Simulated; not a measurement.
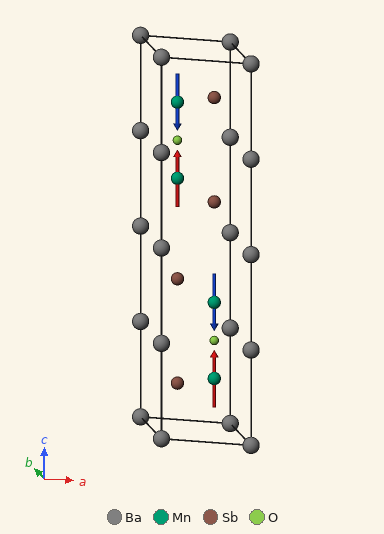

Spheres-only drawing of the structure, looking slightly off an axis. The box is the simulation cell; atoms on or close to its faces, edges and corners are drawn wherever they repeat. Arrows are the site magnetic moments above 0.25 μB (those induced on non-metal atoms are left out); longer means larger, and red and blue are up and down (without spin-orbit coupling the axis itself is arbitrary).

This is the lowest state found for Ba₂Mn₂Sb₂O. Electronic-structure method: DFT, PAW plane waves, PBE+U. Parameters: a 420 eV plane-wave basis, a 6×6×2 grid in reciprocal space, Fermi-Dirac smearing of 0.043 eV, U_eff = 1.37 eV on Mn d, collinear spins.

### How are the moments ordered?

Antiferromagnetic (within this cell). Site moments: 2 Mn +3.7 μB and 2 Mn −3.7 μB. The net spin moment of the whole cell is 0.0 μB.

The model was built from a structure as deposited in the Crystallography Open Database, scaled to 102.1 % of the listed volume. It is drawn as it came out of a relaxation with the program, DFT, PAW plane waves, PBE+U.

Cost: the run behind this (14 atoms in its input) took 22 min of wall time on 2 threads (processor not recorded). The command was `dft run input.yaml --threads 2 --pin off --max-ram 4096MiB --backend cpu --events-out ev --progress --plain --runs-dir out`. The program was a development build.
